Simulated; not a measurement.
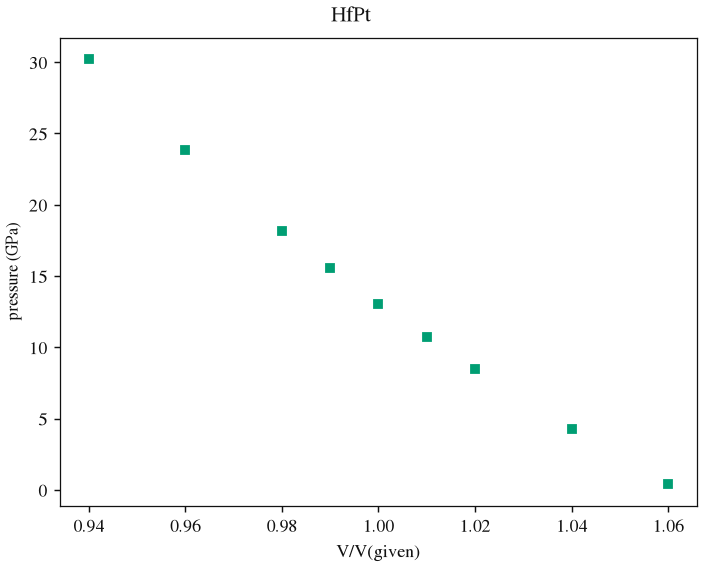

The figure shows the pressure against V/V(given) for HfPt, space group Pm-3m (No. 221).

Starting cell:
```
Hf Pt
1.0
     3.23000    0.00000    0.00000
     0.00000    3.23000    0.00000
     0.00000    0.00000    3.23000
Hf Pt
1 1
Direct
  0.00000 0.00000 0.00000
  0.50000 0.50000 0.50000
```

Method: periodic Kohn-Sham DFT of a crystal at fixed atoms, scaled to the stated factor times the given cell; pressure positive in compression. Level: PBEsol.

```
       setting            value
        method  frozen-core PAW
    relativity           scalar
        k mesh         11×11×11
   occupations      Fermi–Dirac
smearing width          0.03 eV
   wave cutoff           420 eV
       PAW set           soft_2
```

V(given) is 16.85 Å³/atom.

> What does the pressure do across the range?

It falls from 30.2 GPa at V/V(given) 0.94 to 0.4 GPa at 1.06.

Note: PAW files made with PBE; no spin-orbit coupling on heavy atoms; the volumes run don't bracket the minimum of the energy, so any equilibrium value is extrapolated.

Time and hardware: 9 timed runs behind this (inputs of 2 atoms) took 3.3 to 13 s of wall time each (median 3.4 s), on one thread of Intel Xeon 6975P-C (Granite Rapids). Launch command: `dft run input.yaml --threads 1 --pin off --max-ram 3072MiB --backend cpu --events-out ev --progress --plain --runs-dir out`. The hosts were shared, and the program was a development build.
